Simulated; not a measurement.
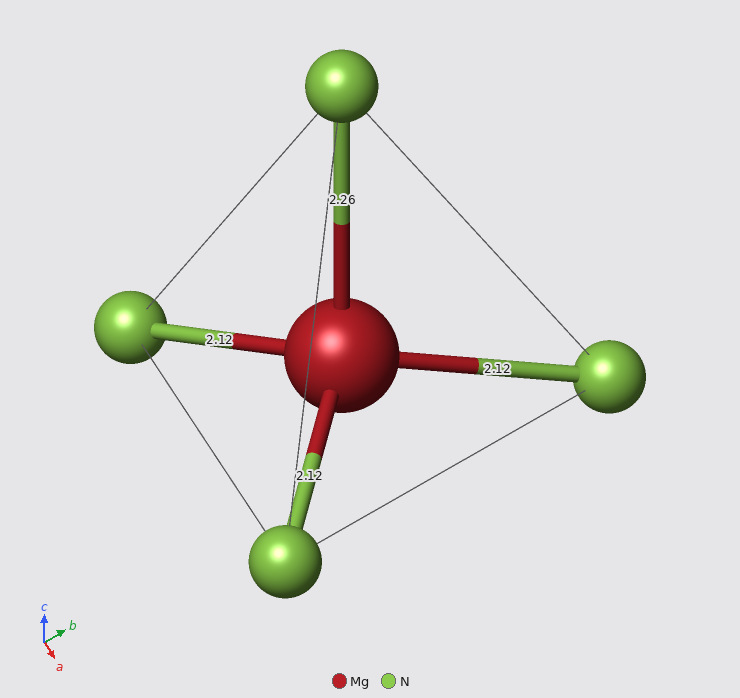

The MgN4 unit about Mg in CaMg2N2. Geometry: the structure of a calculation's input, shown in its standard cell.

CaMg2N2, space group P-3m1 (No. 164), a = 3.537 Å, b = 3.537 Å, c = 6.059 Å, α = 90.00°, β = 90.00°, γ = 120.00°

```csv
site,Wyckoff,x,y,z
Ca,1b,0.0000,0.0000,0.5000
Mg,2d,0.3333,0.6667,0.8599
N,2d,0.3333,0.6667,0.2325
```

Q: Compute the usual distortion measures of this polyhedron.

A: It is closest to the tetrahedron.

| measure | value |
| --- | --- |
| mean bond length | 2.152 Å |
| bond-length distortion index (Baur) | 0.024 |
| effective coordination number (Hoppe) | 3.90 |
| shape measure against the tetrahedron | 0.10 |
| shape measure against the see-saw | 9.13 |
| centre off the ligands' centroid by | 0.14 Å |
| polyhedral volume | 5.09 Å³ |
| quadratic elongation | 1.005 |
| bond-angle variance | 18.9 deg² |
| τ4 | 0.95 |

Time and hardware: the PBEsol single point behind this (5 atoms in its input) took 1.9 s (wall time) on one thread (processor not recorded). The program was a development build.
